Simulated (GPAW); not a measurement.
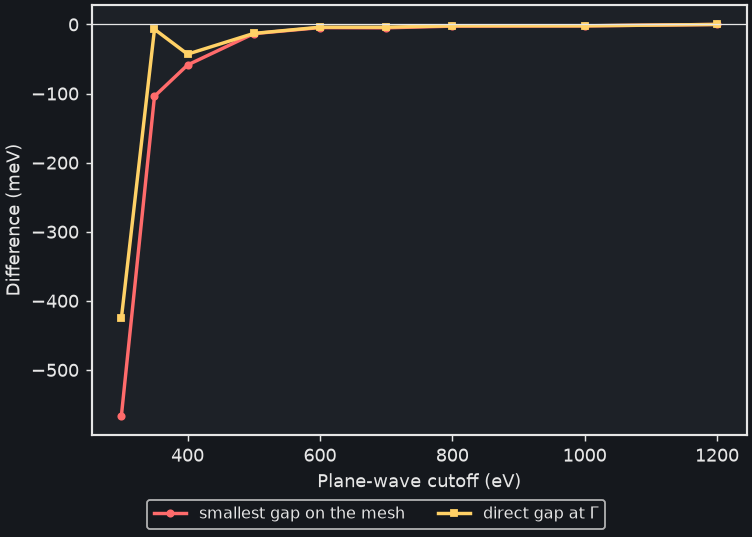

Gaps of cubic perovskite-type NaMgF3, space group Pm-3m, 5 atoms in the cell (cubic a = 3.951 Å) as the plane-wave cutoff is raised, all else fixed. The plot shows differences from the last run. Method: PBE, GPAW PAW data sets (gpaw-data 1.2.1), no spin polarisation, no spin-orbit coupling, 5×5×5 k mesh, Fermi-Dirac smearing of 0.05 eV (GPAW 26.7.0).

### How well are these gaps converged with the plane-wave cutoff?

The smallest gap on the mesh starts −566 meV from the last run and stays within 10 meV of it from 600 eV on. The direct gap at Γ starts −425 meV from the last run and stays within 10 meV of it from 600 eV on. The approach isn't monotonic for the direct gap at Γ.

```
plane-wave cutoff  smallest gap on the mesh (eV)  direct gap at Γ (eV)
           300 eV                          5.434                 5.948
           350 eV                          5.896                 6.366
           400 eV                          5.941                 6.330
           500 eV                          5.986                 6.360
           600 eV                          5.995                 6.369
           700 eV                          5.995                 6.369
           800 eV                          5.997                 6.371
          1000 eV                          5.998                 6.371
          1200 eV                          6.000                 6.373
```

LDA, GGA and most meta-GGA functionals understate gaps. NaMgF3 is cubic only at high temperature; at room temperature it is distorted.

Timing: 9 timed runs behind this took 4.6 to 22 s of wall time each (median 11 s), on one thread of Arm Neoverse V2. The hosts were shared with other jobs, which can slow a run.
